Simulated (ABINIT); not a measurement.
Geometry relaxation of AgRh (part 1 of 3)

The run: geometry relaxation of AgRh (P-6m2, 2 atoms in the cell). Method and program: Kohn-Sham DFT of a periodic cell, LDA, JTH PAW LDA v2.0, no spin polarisation (ABINIT 10.8.3).

The structure derives from a Materials Project entry.

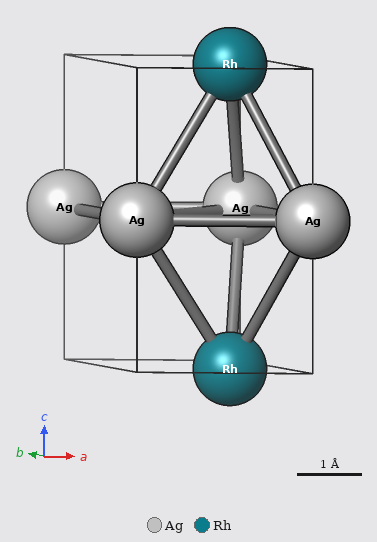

Figure 1. The input geometry (ball-and-stick view of the cell of the calculation, seen at an oblique angle).

Summary:

| quantity | value |
| --- | --- |
| outcome | converged |
| space group (tolerance 0.01 Å) | P-6m2 (187) |
| electrons treated | 28 |
| free energy | −4081.6003 eV |
| Fermi energy | 9.563 eV |
| gap on the k-point mesh | none (metallic) |
| pressure | 0.01 GPa |
| final volume | 29.22 Å³ |
| largest force (length of the vector) at the end | under 0.001 eV/Å |
| final cell | a = 2.700 Å, b = 2.700 Å, c = 4.628 Å, α = 90.00°, β = 90.00°, γ = 120.00° |
| hardware | 1 thread of AMD EPYC (Zen 5), 32 GiB of memory available, shared host |
| wall time | 83 s |
| peak memory | 0.12 GiB |

Input:
```
# Pseudopotentials
pp_dirpath "./"
pseudos "Ag.LDA_PW-JTH.xml, Rh.LDA_PW-JTH.xml"

# Structure
acell 2.7775881998 2.7775881998 4.808602 Angstrom
rprim
     1.0000000000     0.0000000000     0.0000000000
    -0.5000000000     0.8660254038     0.0000000000
     0.0000000000     0.0000000000     1.0000000000
ntypat 2
znucl 47 45
natom 2
typat 1 2
xred
     0.0000000000     0.0000000000     0.5000000000
     0.6666666667     0.3333333333     0.0000000000
chkprim 0
chksymtnons 0
tolsym 1.0e-6

# Plane-wave basis
ecut 462.593566 eV
pawecutdg 34.0
pawovlp -1

# k points
kptopt 1
ngkpt 11 11 6
nshiftk 1
shiftk 0.0 0.0 0.0

# Exchange and correlation
ixc 7

# Bands and occupations
nband 18
occopt 3
tsmear 0.05 eV

# SCF cycle
nstep 100
tolvrs 1.0e-9

# Output
iomode 3
prtwf 0
prtden 0
prteig 0
prtebands 0

# Relaxation
ionmov 2
ntime 60
tolmxf 5.0e-5
optcell 2
dilatmx 1.08
ecutsm 0.5
```

Launch command:
```bash
abinit run.abi > log 2>&1
```

Log:
```
.Version 10.8.3 of ABINIT
 Symmetries : space group P-6 m 2 (#187); Bravais hP (primitive hexag.)
================================================================================
 Values of the parameters that define the memory need of the present run
     intxc =       0    ionmov =       2      iscf =      17    lmnmax =      18
     lnmax =       6     mgfft =      40  mpssoang =       3    mqgrid =    3001
     natom =       2  nloc_mem =       2    nspden =       1   nspinor =       1
    nsppol =       1      nsym =      12    n1xccc =       1    ntypat =       2
    occopt =       3   xclevel =       1
       mpw =         926          nfft =       23040          nkpt =          64
 PAW method is used; the additional fine FFT grid is defined by:
   mgfftf=        54    nfftf =     48600
================================================================================
================================================================================

--------------------------------------------------------------------------------
------------- Echo of variables that govern the present computation ------------
--------------------------------------------------------------------------------
 -outvars: echo values of preprocessed input variables --------
            acell      5.2488809882E+00  5.2488809882E+00  9.0869408285E+00 Bohr
              amu      1.07868200E+02  1.02905500E+02
          chkprim           0
      chksymtnons           0
          dilatmx      1.08000000E+00
             ecut      1.70000000E+01 Hartree
           ecutsm      5.00000000E-01 Hartree
           ionmov           2
                       outvar_i_n : Printing only first  50 k-points.
              ixc           7
                       outvar_i_n : Printing only first  50 k-points.
         kptrlatt       11    0    0      0   11    0      0    0    6
          kptrlen      5.45216450E+01
            natom           2
            nband          18
            ngfft          24      24      40
          ngfftdg          30      30      54
             nkpt          64
            nstep         100
             nsym          12
            ntime          60
           ntypat           2
                       prtocc : prtvol=0, do not print more k-points.
           occopt           3
          optcell           2
        pawecutdg      3.40000000E+01 Hartree
          pawovlp     -1.0000000000E+00
           prtden           0
        prtebands           0
           prteig           0
            prtwf           0
            rprim      1.0000000000E+00  0.0000000000E+00  0.0000000000E+00
                      -5.0000000000E-01  8.6602540380E-01  0.0000000000E+00
                       0.0000000000E+00  0.0000000000E+00  1.0000000000E+00
          spgroup         187
           tolsym      1.00000000E-06
           tolvrs      1.00000000E-09
           tsmear      1.83746611E-03 Hartree
            typat      1  2
           useylm           1
                       outvars : Printing only first  50 k-points.
           xangst      0.0000000000E+00  0.0000000000E+00  2.4043010000E+00
                       1.3887940999E+00  8.0182064744E-01  0.0000000000E+00
            xcart      0.0000000000E+00  0.0000000000E+00  4.5434704142E+00
                       2.6244404941E+00  1.5152214258E+00  0.0000000000E+00
             xred      0.0000000000E+00  0.0000000000E+00  5.0000000000E-01
                       6.6666666667E-01  3.3333333333E-01  0.0000000000E+00
            znucl       47.00000   45.00000

================================================================================

 chkinp: Checking input parameters for consistency.

================================================================================
== DATASET  1 ==================================================================

--- !DatasetInfo
iteration_state: {dtset: 1, }
dimensions: {natom: 2, nkpt: 64, mband: 18, nsppol: 1, nspinor: 1, nspden: 1, mpw: 926, }
cutoff_energies: {ecut:  17.0, pawecutdg:  34.0, }
electrons: {nelect:   2.80000000E+01, charge:   0.00000000E+00, occopt:   3.00000000E+00, tsmear:   1.83746611E-03, }
meta: {optdriver: 0, ionmov: 2, optcell: 2, iscf: 17, paral_kgb: 0, }
...

 Exchange-correlation functional for the present dataset will be:
  LDA: Perdew-Wang 92 LSD fit to Ceperley-Alder data - ixc=7
  J.P.Perdew and Y.Wang, PRB 45, 13244 (1992)

 Real(R)+Recip(G) space primitive vectors, cartesian coordinates (Bohr,Bohr^-1):
 R(1)=  5.2488810  0.0000000  0.0000000  G(1)=  0.1905168  0.1099949  0.0000000
 R(2)= -2.6244405  4.5456643  0.0000000  G(2)=  0.0000000  0.2199898  0.0000000
 R(3)=  0.0000000  0.0000000  9.0869408  G(3)=  0.0000000  0.0000000  0.1100480
 Unit cell volume ucvol=  2.1681124E+02 bohr^3
 Angles (23,13,12)=  9.00000000E+01  9.00000000E+01  1.20000000E+02 degrees

 Coarse grid specifications (used for wave-functions):

 getcut: wavevector=  0.0000  0.0000  0.0000  ngfft=  24  24  40
         ecut(hartree)=     19.829   => boxcut(ratio)=   2.19598

 Fine grid specifications (used for densities):

 getcut: wavevector=  0.0000  0.0000  0.0000  ngfft=  30  30  54
         ecut(hartree)=     39.658   => boxcut(ratio)=   2.01766

--- Pseudopotential description ------------------------------------------------
- pspini: atom type   1  psp file is ./Ag.LDA_PW-JTH.xml
 Pseudopotential format is: paw10
 basis_size (lnmax)=  6 (lmn_size= 18), orbitals=   0   0   1   1   2   2
 Spheres core radius: rc_sph= 2.51516130
 Shapefunction is BESSEL type: shapef(r,l)=aa(1,l)*jl(q(1,l)*r)+aa(2,l)*jl(q(2,l)*r)
 Radius for shape functions =  2.20290272
 Compensation charge density is not taken into account in XC energy/potential

- pspini: atom type   2  psp file is ./Rh.LDA_PW-JTH.xml
 Pseudopotential format is: paw10
 basis_size (lnmax)=  6 (lmn_size= 18), orbitals=   0   0   1   1   2   2
 Spheres core radius: rc_sph= 2.21251062
 Shapefunction is SIN type: shapef(r)=[sin(pi*r/rshp)/(pi*r/rshp)]**2
 Radius for shape functions =  2.00372819
 Compensation charge density is not taken into account in XC energy/potential

   1.71678637E+03                                ecore*ucvol(ha*bohr**3)
--------------------------------------------------------------------------------

================================================================================

=== [ionmov= 2] Broyden-Fletcher-Goldfarb-Shanno method (forces)
================================================================================

--- Iteration: ( 1/60) Internal Cycle: (1/1)
--------------------------------------------------------------------------------

---SELF-CONSISTENT-FIELD CONVERGENCE--------------------------------------------

--- !BeginCycle
iteration_state: {dtset: 1, itime: 1, icycle: 1, }
solver: {iscf: 17, nstep: 100, nline: 4, wfoptalg: 10, }
tolerances: {tolvrs: 1.00E-09, }
...

     iter   Etot(hartree)      deltaE(h)  residm     nres2
 ETOT  1  -148.26090211144    -1.483E+02 6.767E+00 1.367E+01
 ETOT  2  -150.00404018863    -1.743E+00 1.377E-01 4.133E+00
 ETOT  3  -149.99071410804     1.333E-02 2.160E-02 8.288E-01
 ETOT  4  -149.99049520222     2.189E-04 6.212E-03 1.646E-01
 ETOT  5  -149.99042525387     6.995E-05 1.729E-03 5.457E-02
 ETOT  6  -149.99033650077     8.875E-05 1.688E-03 5.379E-04
 ETOT  7  -149.99034112501    -4.624E-06 7.209E-04 6.141E-05
 ETOT  8  -149.99034118044    -5.544E-08 7.760E-04 1.287E-05
 ETOT  9  -149.99034114354     3.691E-08 5.260E-03 5.302E-07
 ETOT 10  -149.99034114381    -2.695E-10 1.006E-02 2.478E-08
 ETOT 11  -149.99034114375     5.753E-11 3.191E-03 3.314E-09
 ETOT 12  -149.99034114374     6.168E-12 2.575E-03 1.283E-10

 At SCF step   12       nres2   =  1.28E-10 < tolvrs=  1.00E-09 =>converged.

 Cartesian components of stress tensor (hartree/bohr^3)
  sigma(1 1)=  5.32481224E-04  sigma(3 2)=  0.00000000E+00
  sigma(2 2)=  5.32481223E-04  sigma(3 1)=  0.00000000E+00
  sigma(3 3)=  5.11828507E-04  sigma(2 1)=  0.00000000E+00

--- !ResultsGS
iteration_state: {dtset: 1, itime: 1, icycle: 1, }
comment   : Summary of ground state results
lattice_vectors:
- [  5.2488810,   0.0000000,   0.0000000, ]
- [ -2.6244405,   4.5456643,   0.0000000, ]
- [  0.0000000,   0.0000000,   9.0869408, ]
lattice_lengths: [   5.24888,    5.24888,    9.08694, ]
lattice_angles: [ 90.000,  90.000, 120.000, ] # degrees, (23, 13, 12)
lattice_volume:   2.1681124E+02
convergence: {deltae:  6.168E-12, res2:  1.283E-10, residm:  2.575E-03, diffor: null, }
etotal    :  -1.49990341E+02
entropy   :   0.00000000E+00
fermie    :   2.97560054E-01
cartesian_stress_tensor: # hartree/bohr^3
- [  5.32481224E-04,   0.00000000E+00,   0.00000000E+00, ]
- [  0.00000000E+00,   5.32481223E-04,   0.00000000E+00, ]
- [  0.00000000E+00,   0.00000000E+00,   5.11828507E-04, ]
pressure_GPa:  -1.5464E+01
xred      :
- [  0.0000E+00,   0.0000E+00,   5.0000E-01, Ag]
- [  6.6667E-01,   3.3333E-01,   0.0000E+00, Rh]
cartesian_forces: # hartree/bohr
- [ -5.12994147E-29,  -2.96177309E-29,  -0.00000000E+00, ]
- [  5.12994147E-29,   2.96177309E-29,  -0.00000000E+00, ]
force_length_stats: {min:   5.92354617E-29, max:   5.92354617E-29, mean:   5.92354617E-29, }
...

 Integrated electronic density in atomic spheres:
 ------------------------------------------------
 Atom  Sphere_radius  Integrated_density
    1        2.51516          9.87769544
    2        2.21251         14.76890066

---OUTPUT-----------------------------------------------------------------------

 Cartesian coordinates (xcart) [bohr]
  0.00000000000000E+00  0.00000000000000E+00  4.54347041424621E+00
  2.62444049408761E+00  1.51522142576086E+00  0.00000000000000E+00
 Reduced coordinates (xred)
  0.00000000000000E+00  0.00000000000000E+00  5.00000000000000E-01
  6.66666666666667E-01  3.33333333333333E-01  0.00000000000000E+00
 Cartesian forces (fcart) [Ha/bohr]; max,rms= 5.12994E-29 3.41996E-29 (free atoms)
 -5.12994146603900E-29 -2.96177308629142E-29 -0.00000000000000E+00
  5.12994146603900E-29  2.96177308629142E-29 -0.00000000000000E+00
 Gradient of E wrt nuclear positions in reduced coordinates (gred)
  2.69264522315439E-28 -1.17387856950688E-44  0.00000000000000E+00
 -2.69264522315439E-28  1.17387856950688E-44 -0.00000000000000E+00
 Scale of Primitive Cell (acell) [bohr]
  5.24888098817522E+00  5.24888098817522E+00  9.08694082849241E+00
 Real space primitive translations (rprimd) [bohr]
  5.24888098817522E+00  0.00000000000000E+00  0.00000000000000E+00
 -2.62444049408761E+00  4.54566427728259E+00  0.00000000000000E+00
  0.00000000000000E+00  0.00000000000000E+00  9.08694082849241E+00
 Unitary Cell Volume (ucvol) [Bohr^3]=  2.16811235041312E+02
 Angles (23,13,12)= [degrees]
  9.00000000000000E+01  9.00000000000000E+01  1.19999999999554E+02
 Lengths [Bohr]
  5.24888098817522E+00  5.24888098824596E+00  9.08694082849241E+00
 Stress tensor in cartesian coordinates (strten) [Ha/bohr^3]
  5.32481224193131E-04  0.00000000000000E+00  0.00000000000000E+00
  0.00000000000000E+00  5.32481222861467E-04  0.00000000000000E+00
  0.00000000000000E+00  0.00000000000000E+00  5.11828507439110E-04
 Total energy (etotal) [Ha]= -1.49990341143744E+02

--- Iteration: ( 2/60) Internal Cycle: (1/1)
--------------------------------------------------------------------------------

---SELF-CONSISTENT-FIELD CONVERGENCE--------------------------------------------

--- !BeginCycle
iteration_state: {dtset: 1, itime: 2, icycle: 1, }
solver: {iscf: 17, nstep: 100, nline: 4, wfoptalg: 10, }
tolerances: {tolvrs: 1.00E-09, }
...

     iter   Etot(hartree)      deltaE(h)  residm     nres2
 ETOT  1  -150.08826884576    -1.501E+02 3.863E+03 3.984E+01
 ETOT  2  -150.25373573369    -1.655E-01 2.567E+02 7.480E+01
 ETOT  3  -149.98943790877     2.643E-01 7.307E+00 9.751E-01
 ETOT  4  -149.99519106746    -5.753E-03 2.498E-01 2.140E-01
 ETOT  5  -149.99463448141     5.566E-04 2.070E-02 3.315E-02
 ETOT  6  -149.99455228230     8.220E-05 1.496E-02 3.878E-03
 ETOT  7  -149.99454648754     5.795E-06 1.812E-03 5.274E-05
 ETOT  8  -149.99454683846    -3.509E-07 6.692E-05 7.088E-06
 ETOT  9  -149.99454682242     1.604E-08 3.967E-05 1.886E-06
 ETOT 10  -149.99454681908     3.336E-09 5.113E-05 4.025E-08
 ETOT 11  -149.99454681931    -2.270E-10 2.775E-05 5.041E-09
 ETOT 12  -149.99454681929     1.614E-11 3.997E-05 8.587E-11

 At SCF step   12       nres2   =  8.59E-11 < tolvrs=  1.00E-09 =>converged.

 Cartesian components of stress tensor (hartree/bohr^3)
  sigma(1 1)=  2.84692468E-04  sigma(3 2)=  0.00000000E+00
  sigma(2 2)=  2.84692467E-04  sigma(3 1)=  0.00000000E+00
  sigma(3 3)=  3.13688445E-04  sigma(2 1)=  0.00000000E+00
```
